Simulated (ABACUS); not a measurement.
Electronic-structure run, with input and output: GaAs (part 2 of 2)

Continued. System: GaAs (F-43m, 2 atoms in the cell). Method: Kohn-Sham DFT of a periodic cell, revTPSS, SG15 ONCV 1.2 PBE, no spin polarisation (ABACUS 3.10.1); cutoff 1319.75 eV, 5×5×5 k-mesh, fermi-dirac of 0.05 eV. The structure derives from an entry of the Crystallography Open Database.

Geometry of the input (Å; fractional positions):
```
0.0000  2.8268  2.8268
2.8268  0.0000  2.8268
2.8268  2.8268  0.0000
As 0.7500  0.7500  0.7500
Ga 0.0000  0.0000  0.0000
```

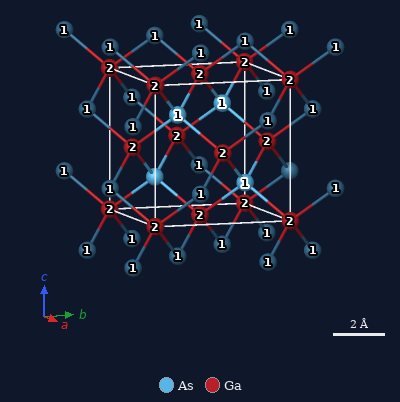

Figure 1. The structure as given in the input (ball-and-stick view of the cell 4 times as large as that of the calculation, set on its symmetry axes, seen slightly off an axis; neighbours outside the cell are drawn fainter; atoms are numbered from 1 in the order of the input).

The program's output, continued
```
 PW ALGORITHM --------------- ION=   1  ELEC=   1--------------------------------

 Notice: Threshold on eigenvalues was too large.
 hsover_error=0.18 > DRHO=0.122482
 Origin diag ethr = 0.01
 New diag ethr = 0.000680453

 Density error is 0.112414310063
                          Error Threshold = 0.000680453280536
----------------------------------------------------------
     Energy           Rydberg                 eV
----------------------------------------------------------
 E_KohnSham     -143.4351926644      -1951.5359139639
 E_Harris       -144.3732410530      -1964.2987170479
 E_Fermi        0.5409240972         7.3596499068
----------------------------------------------------------

 PW ALGORITHM --------------- ION=   1  ELEC=   2--------------------------------

 Density error is 0.0287618105721
                          Error Threshold = 0.000624523944794
----------------------------------------------------------
     Energy           Rydberg                 eV
----------------------------------------------------------
 E_KohnSham     -143.5328922418      -1952.8651849086
 E_Harris       -141.8475853706      -1929.9354085821
 E_Fermi        0.5429100122         7.3866696669
----------------------------------------------------------

 PW ALGORITHM --------------- ION=   1  ELEC=   3--------------------------------

 Density error is 0.00341711175175
                          Error Threshold = 0.000159787836512
----------------------------------------------------------
     Energy           Rydberg                 eV
----------------------------------------------------------
 E_KohnSham     -143.5419715037      -1952.9887146037
 E_Harris       -143.1865273102      -1948.1526482516
 E_Fermi        0.5487703877         7.4664041659
----------------------------------------------------------

 PW ALGORITHM --------------- ION=   1  ELEC=   4--------------------------------

 Density error is 0.000360340887174
                          Error Threshold = 1.89839541764e-05
----------------------------------------------------------
     Energy           Rydberg                 eV
----------------------------------------------------------
 E_KohnSham     -143.5429596527      -1953.0021590613
 E_Harris       -143.6550585672      -1954.5273430371
 E_Fermi        0.5547160042         7.5472984291
----------------------------------------------------------

 PW ALGORITHM --------------- ION=   1  ELEC=   5--------------------------------

 Density error is 4.29964113718e-05
                          Error Threshold = 2.00189381763e-06
----------------------------------------------------------
     Energy           Rydberg                 eV
----------------------------------------------------------
 E_KohnSham     -143.5429683095      -1953.0022768426
 E_Harris       -143.5904409444      -1953.6481751768
 E_Fermi        0.5538237636         7.5351588726
----------------------------------------------------------

 PW ALGORITHM --------------- ION=   1  ELEC=   6--------------------------------

 Density error is 1.86400646393e-07
                          Error Threshold = 2.38868952066e-07
----------------------------------------------------------
     Energy           Rydberg                 eV
----------------------------------------------------------
 E_KohnSham     -143.5429798227      -1953.0024334873
 E_Harris       -143.5432943293      -1953.0067125691
 E_Fermi        0.5537613089         7.5343091334
----------------------------------------------------------

 PW ALGORITHM --------------- ION=   1  ELEC=   7--------------------------------

 Density error is 3.98788634204e-08
                          Error Threshold = 1.03555914663e-09
----------------------------------------------------------
     Energy           Rydberg                 eV
----------------------------------------------------------
 E_KohnSham     -143.5429799731      -1953.0024355340
 E_Harris       -143.5416048379      -1952.9837258594
 E_Fermi        0.5538063920         7.5349225205
----------------------------------------------------------

 PW ALGORITHM --------------- ION=   1  ELEC=   8--------------------------------

 Density error is 9.83212464271e-09
                          Error Threshold = 2.21549241225e-10
----------------------------------------------------------
     Energy           Rydberg                 eV
----------------------------------------------------------
 E_KohnSham     -143.5429799915      -1953.0024357840
 E_KS(sigma->0) -143.5429781172      -1953.0024102835
 E_Harris       -143.5434783998      -1953.0092169770
 E_band         -4.3732816101        -59.5015488558
 E_one_elec     -82.4764485096       -1122.1496505346
 E_Hartree      52.6817083681        716.7714141802
 E_xc           -20.7381207783       -282.1566083974
 E_Ewald        -93.0101153231       -1265.4675400312
 E_entropy(-TS) -0.0000037485        -0.0000510010
 E_descf        0.0000000000         0.0000000000
 E_exx          0.0000000000         0.0000000000
 E_Fermi        0.5538345423         7.5353055247
----------------------------------------------------------

 charge density convergence is achieved
 final etot is -1953.0024358 eV
 EFERMI = 7.5353055247 eV

 STATE ENERGY(eV) AND OCCUPATIONS    NSPIN == 1
 1/3 kpoint (Cartesian) = 0.0000 0.0000 0.0000 (4957 pws)
       1       -7.45062      0.0160000
       2       -7.45062      0.0160000
       3       -7.45062      0.0160000
       4       -7.37086      0.0160000
       5       -7.37086      0.0160000
       6       -5.73675      0.0160000
       7        7.21133      0.0159755
       8        7.21133      0.0159755
       9        7.21133      0.0159755
      10        7.80420    7.35399e-05
      11        10.9958    1.40263e-32
      12        10.9958    1.40263e-32
      13        10.9958    1.40263e-32
      14        14.6775    1.47301e-64
      15        17.5394        0.00000
      16        17.5394        0.00000
      17        18.8413        0.00000
      18        18.8413        0.00000
      19        18.8413        0.00000

 2/3 kpoint (Cartesian) = 0.035375 0.035375 0.035375 (4906 pws)
       1       -7.48852       0.128000
       2       -7.44178       0.128000
       3       -7.44178       0.128000
       4       -7.37059       0.128000
       5       -7.37059       0.128000
       6       -5.26558       0.128000
       7        3.86945       0.128000
       8        6.69748       0.128000
       9        6.69748       0.128000
      10        8.83701    6.32095e-13
      11        11.7053    7.71445e-38
      12        11.7053    7.71445e-38
      13        12.4135    5.43844e-44
      14        16.2113    5.60191e-77
      15        16.2865    1.24409e-77
      16        16.2865    1.24409e-77
      17        18.2722        0.00000
      18        22.0508        0.00000
      19        22.0508        0.00000

 3/3 kpoint (Cartesian) = 0.070750 0.070750 0.070750 (4916 pws)
       1       -7.53825       0.128000
       2       -7.43125       0.128000
       3       -7.43125       0.128000
       4       -7.36701       0.128000
       5       -7.36701       0.128000
       6       -4.19053       0.128000
       7       0.961780       0.128000
       8        6.12437       0.128000
       9        6.12437       0.128000
      10        8.30919    2.42829e-08
      11        11.9334    8.04542e-40
      12        11.9334    8.04542e-40
      13        14.8430    4.29821e-65
      14        16.5079    1.48707e-79
      15        17.9432        0.00000
      16        17.9432        0.00000
      17        20.8742        0.00000
      18        22.3545        0.00000
      19        22.3545        0.00000

------------------------------------------------------------------------------------------
 TOTAL-FORCE (eV/Angstrom)
------------------------------------------------------------------------------------------
                       As1         0.0000000000         0.0000000000         0.0000000000
                       Ga1         0.0000000000         0.0000000000         0.0000000000
------------------------------------------------------------------------------------------

----------------------------------------------------------------
 TOTAL-STRESS (KBAR)
----------------------------------------------------------------
        11.7930151378         0.0000000000        -0.0000000000
         0.0000000000        11.7930151378        -0.0000000000
        -0.0000000000        -0.0000000000        11.7930151378
----------------------------------------------------------------
 TOTAL-PRESSURE: 11.793015 KBAR

 --------------------------------------------
 !FINAL_ETOT_IS -1953.0024357840222820 eV
 --------------------------------------------
```

Standard output
```
ABACUS v3.10.1

               Atomic-orbital Based Ab-initio Computation at UStc

 dft_functional readin is: MGGA_X_REVTPSS+MGGA_C_REVTPSS
 dft_functional in pseudopot file is: PBE
 Please make sure this is what you need
 dft_functional readin is: MGGA_X_REVTPSS+MGGA_C_REVTPSS
 dft_functional in pseudopot file is: PBE
 Please make sure this is what you need

%%%%%%%%%%%%%%%%%%%%%%%%%%%%%%%%%%%%%%%%%%%%%%%%%%%%%%%%%%%%%%%%%%%%%%%%%%%%%%%%%%%%%%%%%%%%%%%%%%%%%%%%%
 Warning: the number of valence electrons in pseudopotential > 3 for Ga: [Ar] 3d10 4s2 4p1
 Pseudopotentials with additional electrons can yield (more) accurate outcomes, but may be less efficient.
 If you're confident that your chosen pseudopotential is appropriate, you can safely ignore this warning.
%%%%%%%%%%%%%%%%%%%%%%%%%%%%%%%%%%%%%%%%%%%%%%%%%%%%%%%%%%%%%%%%%%%%%%%%%%%%%%%%%%%%%%%%%%%%%%%%%%%%%%%%%

 UNIFORM GRID DIM        : 48 * 48 * 48
 UNIFORM GRID DIM(BIG)   : 48 * 48 * 48
func,idMGGA_X_REVTPSS 212
func,idMGGA_C_REVTPSS 241
 ---------------------------------------------------------
 Self-consistent calculations for electrons
 ---------------------------------------------------------
 SPIN    KPOINTS         PROCESSORS  THREADS
 1       10              4           4
 ---------------------------------------------------------
 Use plane wave basis
 ---------------------------------------------------------
 ELEMENT NATOM       XC
 As      1
 Ga      1
 ---------------------------------------------------------
 Initial plane wave basis and FFT box
 ---------------------------------------------------------
 -------------------------------------------
 SELF-CONSISTENT :
 -------------------------------------------
 START CHARGE      : atomic
 ITER       ETOT/eV          EDIFF/eV         DRHO         DKIN
 DA1     -1.95153591e+03   0.00000000e+00   1.1241e-01   9.4383e-01
 DA2     -1.95286518e+03  -1.32927094e+00   2.8762e-02   6.8062e-01
 DA3     -1.95298871e+03  -1.23529695e-01   3.4171e-03   2.8382e-02
 DA4     -1.95300216e+03  -1.34444576e-02   3.6034e-04   2.7176e-02
 DA5     -1.95300228e+03  -1.17781320e-04   4.2996e-05   9.0409e-03
 DA6     -1.95300243e+03  -1.56644707e-04   1.8640e-07   1.7103e-03
 DA7     -1.95300244e+03  -2.04665639e-06   3.9879e-08   1.9203e-04
 DA8     -1.95300244e+03  -2.50046914e-07   9.8321e-09   3.4149e-04
----------------------------------------------------------------
 TOTAL-STRESS (KBAR)
----------------------------------------------------------------
        11.7930151378         0.0000000000        -0.0000000000
         0.0000000000        11.7930151378        -0.0000000000
        -0.0000000000        -0.0000000000        11.7930151378
----------------------------------------------------------------
 TOTAL-PRESSURE: 11.793015 KBAR
```
